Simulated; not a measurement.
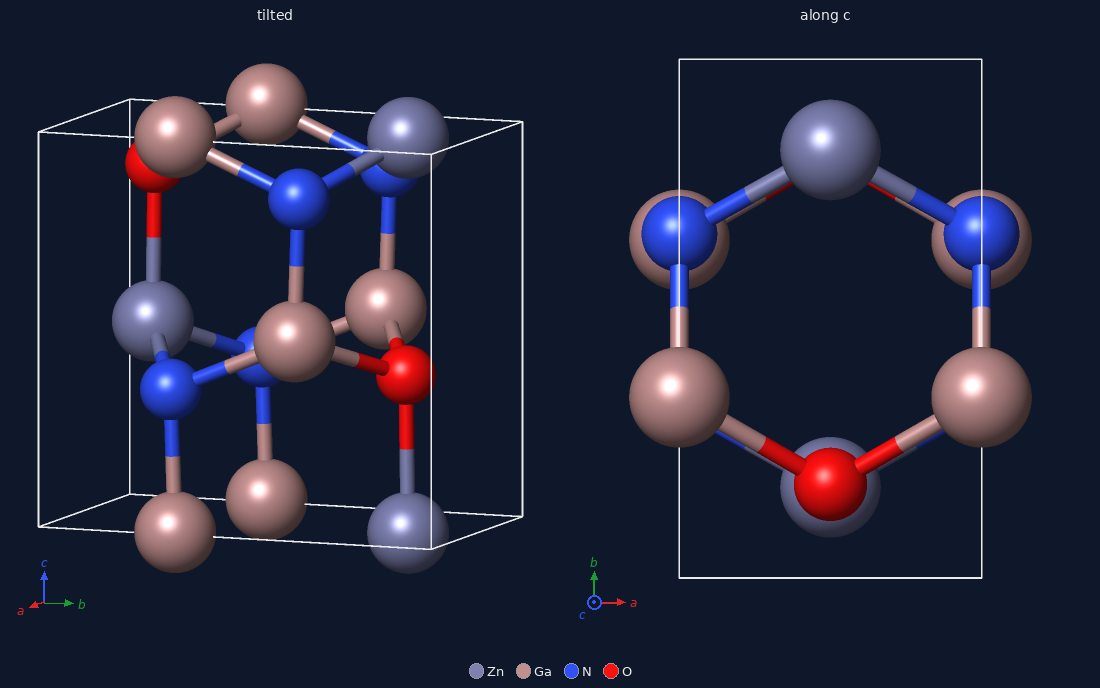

Ball-and-stick drawing of the structure, looking slightly off an axis and along the c axis. One conventional unit cell is framed, with atoms on its boundary repeated.

ZnGaNO, space group Pmc2_1 (No. 26), a = 3.23 Å, b = 5.54 Å, c = 5.23 Å, α = 90.00°, β = 90.00°, γ = 90.00°.

Computational set-up: DFT, PBE with spin-orbit coupling, plane waves, PAW, plane waves up to 420 eV, Brillouin-zone sampling on an 8×6×6 mesh, Fermi-Dirac smearing of 0.02 eV, no moments seeded, so the run stays non-magnetic, spinor wavefunctions.

Question: Is it conducting or gapped at this level?

Answer: A semiconductor at this level, with a gap of 0.44 eV, indirect; the smallest direct gap is 0.48 eV.

Question: Which way would the volume go on relaxing?

Answer: The computed pressure is 6.1 GPa (compressed: it would expand).

Source of the structure: a structure listed in the Materials Project. Earlier steps of the study, as a rule a relaxation of our own, may have changed the cell and positions, so they can lie some per cent off the listed ones. A calculation with the program used it as input.

At this level of theory the run's own cell isn't at rest (compressed, at 6 GPa), so its distances can differ from those at equilibrium, the more so the softer the solid.

Cost: the run behind this (8 atoms in its input) needed 2.2 min on 4 threads of Intel Xeon at 2.5 GHz (Skylake/Cascade Lake), with a peak memory of 1.7 GiB. Launch command: `dft run input.yaml --threads 4 --pin off --max-ram 5529MiB --backend cpu --events-out ev --progress --plain --runs-dir out`. The host was shared, and the program was a development build.
